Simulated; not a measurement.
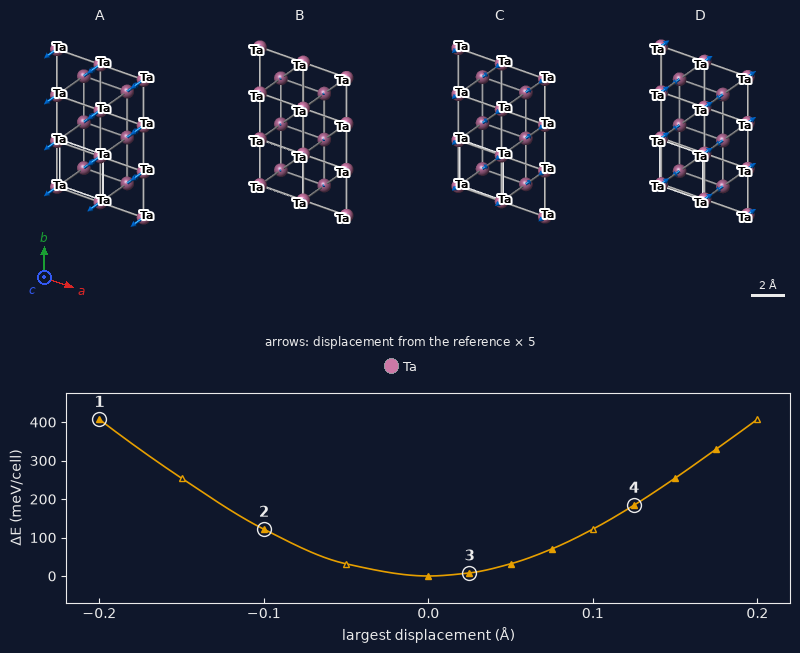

A scan of a crystal of Ta (Im-3m): a normal mode of wave vector (0, 0, 1/2) of the primitive cell, folded into a doubled cell, is frozen in with the cell fixed, the amplitude being the largest displacement of an atom. The frames are shuffled; the numbered points of the plot belong to them. Hollow markers are points alike by symmetry, not computed again. A ball-and-stick model of the cell of the calculation, repeated 2 × 3 × 1 with one cell outlined, seen along the c axis. Blue arrows: displacements from the reference.

These are results of an electronic-structure code, DFT LDA, scalar-relativistic, plane waves, PAW, not measurements. (plane-wave cutoff 420 eV; k-point mesh 18 × 18 × 10; occupations gaussian; smearing width 0.15 eV; no spin polarisation). Energies (free energies at the smearing named) are counted from the cell as listed in its source, which wasn't relaxed.

Question: Which frame belongs to which numbered point?

Answer: Point 1 is frame A (the amplitude −0.20 Å, 407 meV/cell); 2 is frame C (the amplitude −0.10 Å, 122 meV/cell); 3 is frame B (the amplitude 0.025 Å, 8 meV/cell); 4 is frame D (the amplitude 0.125 Å, 184 meV/cell). The harmonic wavenumber of the mode is 139 cm⁻¹, a stable vibration. The lowest computed point lies at the amplitude 0.00 Å (0 meV/cell). The end points stand at 407 meV/cell (−0.20 Å) and 407 meV/cell (0.20 Å). The well is symmetric. At the highest point the shortest interatomic distance is 2.65 Å, against 2.86 Å in the reference. The distortion takes the space group from Im-3m to Cmcm.

Wall time of the runs, where recorded: LDA single point (9 runs, 2 atoms), 8.1 to 11 s each; LDA phonon run, 52 s. They ran on 2 threads of Arm Neoverse V1. Launch command: `dft run input.yaml --threads 2 --pin off --max-ram 5120MiB --backend cpu --events-out ev --progress --plain --runs-dir out`. Each time covers all that its run computed. The hosts were shared, and the program was a development build.
